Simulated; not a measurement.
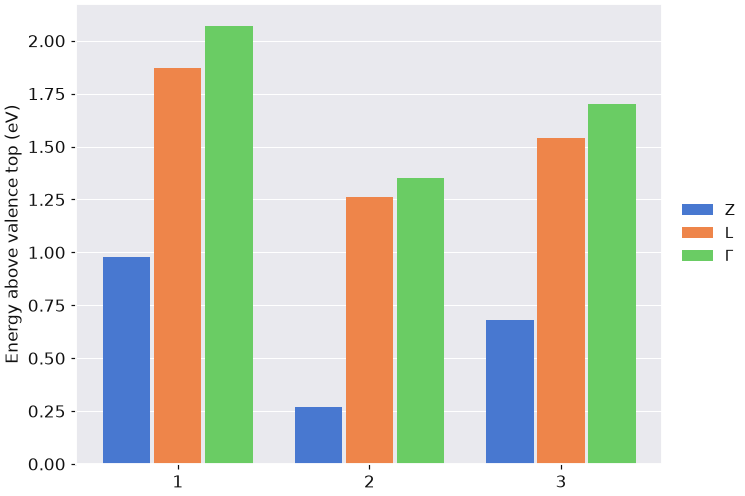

Lowest conduction level at each named k point, counted from the valence-band top at Z, by several methods on one cell of InSe, space group R3m (No. 160), 4 atoms in the primitive cell, relaxed with r2SCAN+rVV10, then under +1.55 % hydrostatic strain; a = 4.083 Å, c = 25.623 Å (hexagonal axes). All runs are without spin-orbit coupling and carry no moments. The names follow the standardised cell of this lattice; in reduced coordinates of the cell that was run, Z is (−0.5, −0.5, −0.5) and L is (0, 0, −0.5).

Which column is which method? They are HSE06, PBE and r2SCAN.

Answer. 1 is HSE06; 2 is PBE; 3 is r2SCAN.

```
method  program  Z (eV)  L (eV)  Γ (eV)
   PBE  unnamed    0.27    1.26    1.35
r2SCAN  unnamed    0.68    1.54    1.70
 HSE06  unnamed    0.98    1.87    2.07
```

Does HSE06 shift these levels rigidly from PBE?

Answer. The shifts are +0.71 eV at Z, +0.61 eV at L and +0.72 eV at Γ, and at points that aren't plotted +0.69 eV (F): over the named points that both runs hold, a spread of 0.11 eV on a mean of 0.68 eV, so one shift describes them only roughly.

Settings. PBE: built-in PAW set, 8×8×8 k mesh, 420 eV cutoff, Fermi-Dirac smearing of 0.02 eV. r2SCAN: built-in PAW set, 8×8×8 k mesh, 500 eV cutoff, fixed occupations. HSE06: built-in PAW set, 6×6×6 k mesh, 420 eV cutoff, fixed occupations.

Spin-orbit coupling is left out, which matters for In and Se. LDA, GGA and most meta-GGA functionals understate gaps. r2SCAN and HSE06: the PAW data sets were made with another functional. The names follow the standardised cell of this lattice; in reduced coordinates of the cell that was run, F is (−0.5, 0, −0.5).

Wall-clock times with 4 atoms in the input: PBE single point, 2.4 s; r2SCAN single point, 5 s; HSE06 single point, 2.2 min. They ran on 4 threads of AMD EPYC 9R45 (Zen 5). Launch command: `dft run input.yaml --threads 4 --pin off --max-ram 4608MiB --backend cpu --events-out ev --progress --plain --runs-dir out`. This isn't a like-for-like benchmark. The hosts were shared with other jobs. The program was a development build.
